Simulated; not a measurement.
System: InSe, space group C2/m (No. 12).

The given structure:
```yaml
crystal:
  lattice:
    - [-4.26981, 2.05527, -4.26680]
    - [0.00000, 4.11055, 0.00000]
    - [9.08516, -2.05527, -8.54948]
  atoms:
    - { symbol: In, position: [0.47591, 0.88580, 0.91422] }
    - { symbol: In, position: [0.14258, 0.88580, 0.58088] }
    - { symbol: In, position: [0.80925, 0.88580, 0.24755] }
    - { symbol: In, position: [0.19075, 0.11420, 0.08585] }
    - { symbol: In, position: [0.85742, 0.11420, 0.75252] }
    - { symbol: In, position: [0.52409, 0.11420, 0.41918] }
    - { symbol: Se, position: [0.58121, 0.65472, 0.55735] }
    - { symbol: Se, position: [0.24788, 0.65472, 0.22402] }
    - { symbol: Se, position: [0.91454, 0.65472, 0.89069] }
    - { symbol: Se, position: [0.08546, 0.34528, 0.44271] }
    - { symbol: Se, position: [0.75212, 0.34528, 0.10938] }
    - { symbol: Se, position: [0.41879, 0.34528, 0.77605] }
```

Computed with an electronic-structure code: rigid opening of a crystal across a plane by lengthening cell vector c along the normal, one cut a cell, unrelaxed, by plane-wave density functional theory with PAW datasets, free energies less that of the undisturbed cell; scalar-relativistic. Level: PBEsol, no spin polarisation.

```json
{"setting": "wave cutoff", "value": "420 eV"}
{"setting": "k mesh", "value": "5×7×3"}
{"setting": "occupations", "value": "Gaussian"}
{"setting": "smearing width", "value": "0.05 eV"}
{"setting": "k shift", "value": "(0, 0, 0) (mesh steps)"}
{"setting": "start", "value": "relaxed"}
{"setting": "height of the cut", "value": "0 (fraction of cell vector c)"}
```

What does the calculation give for the separation energy, traction and gap on the k mesh against opening? The opening takes the values 0.0, 0.5, 1.0, 2.0, 3.0, 6.0 Å.

The energy levels off at about 1470 mJ/m², the work of separating the two rigid halves, or 735 mJ/m² for each new face on average. The separation energy rises from 0.0 mJ/m² at opening 0.0 Å to 1470.3 mJ/m² at 6.0 Å. The traction goes from 0.01 GPa at opening 0.0 Å to 0.00 GPa at 6.0 Å, not monotonically, with a high of 7.44 GPa at 1.0 Å. The gap on the k mesh is zero at opening 3.0 Å and 6.0 Å and open elsewhere, at most 0.739 eV at 0.0 Å.

```json
{"opening (Å)": "0.0", "separation energy (mJ/m²)": "0.0", "traction (GPa)": "0.01", "gap on the k mesh (eV)": "0.739"}
{"opening (Å)": "0.5", "separation energy (mJ/m²)": "219.1", "traction (GPa)": "7.04", "gap on the k mesh (eV)": "0.605"}
{"opening (Å)": "1.0", "separation energy (mJ/m²)": "596.3", "traction (GPa)": "7.44", "gap on the k mesh (eV)": "0.397"}
{"opening (Å)": "2.0", "separation energy (mJ/m²)": "1172.2", "traction (GPa)": "3.91", "gap on the k mesh (eV)": "0.076"}
{"opening (Å)": "3.0", "separation energy (mJ/m²)": "1411.8", "traction (GPa)": "1.11", "gap on the k mesh (eV)": "0.000"}
{"opening (Å)": "6.0", "separation energy (mJ/m²)": "1470.3", "traction (GPa)": "0.00", "gap on the k mesh (eV)": "0.000"}
```

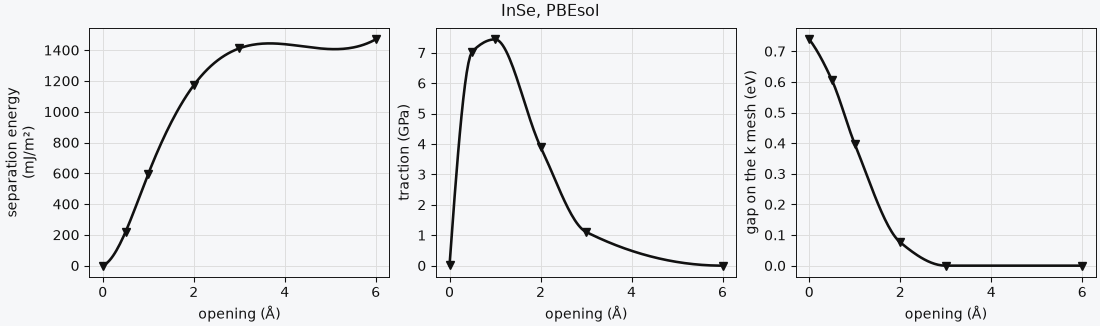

Limits of the calculation: gap closes along the scan on a mesh chosen for the insulator; odd k mesh can miss points on the zone edge.

Run times: 6 of the runs behind this (PBEsol single point; inputs of 12 atoms) needed 60 s to 2.8 min of wall time each (median 71 s), on 2 threads of Arm Neoverse V1. Launch command: `dft run input.yaml --threads 2 --pin off --max-ram 5120MiB --backend cpu --events-out ev --progress --plain --runs-dir out`. The hosts were shared with other jobs. The program was a development build.
